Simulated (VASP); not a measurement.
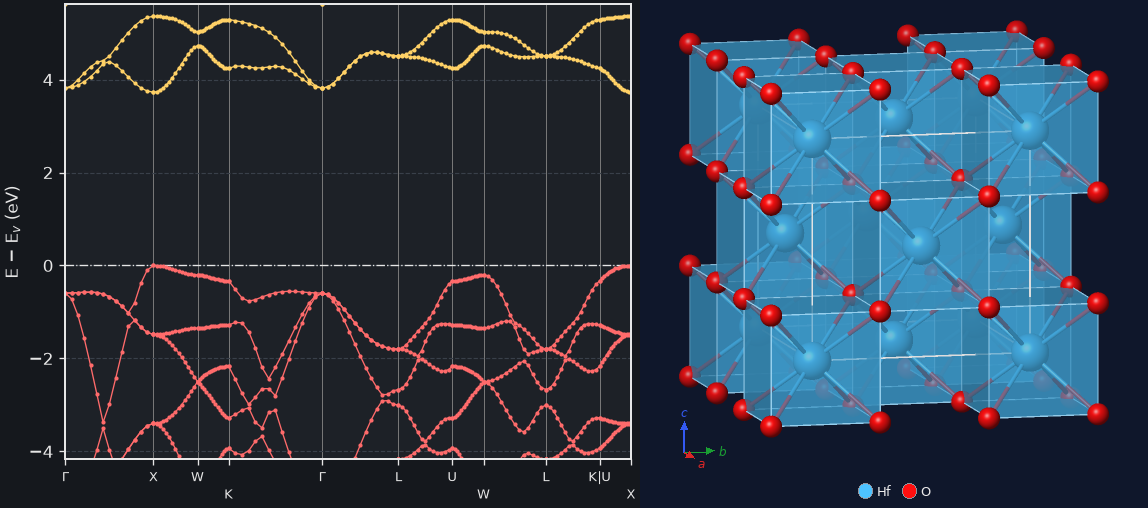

Describe the figure.

Band structure of fluorite-type HfO₂, space group Fm-3m, 3 atoms in the primitive cell (cubic a = 5.115 Å), beside the structure. Level of theory: PBE, VASP PAW PBE potentials, release 64 (Hf_pv, O), no spin polarisation, no spin-orbit coupling, 10×10×10 k mesh, 520 eV cutoff, Gaussian smearing of 0.02 eV; code VASP 6.6.1. Energies are counted from the top of the valence band.

A wide-gap semiconductor or insulator. The gap along this path is 3.73 eV and direct: both edges lie at X. At Γ the lowest conduction band lies only 0.09 eV higher. The top valence level at X is a single band, not degenerate (spin aside). The top valence band spans 1.8 eV and the lowest conduction band 1.0 eV. The direct gaps are 4.41 eV at Γ, 4.57 eV at K and 3.73 eV at X.

Spin-orbit coupling is left out, which matters for Hf. LDA, GGA and most meta-GGA functionals understate gaps. The usual form of HfO2 is monoclinic (baddeleyite).

Run time: the PBE band structure behind this (3 atoms in its input) took 75 s of wall time on one MPI rank of Intel Xeon Platinum 8259CL (Skylake/Cascade Lake). Command: `mpirun -np 1 vasp_std > vasp.out`. The host was shared, so the time is rough.
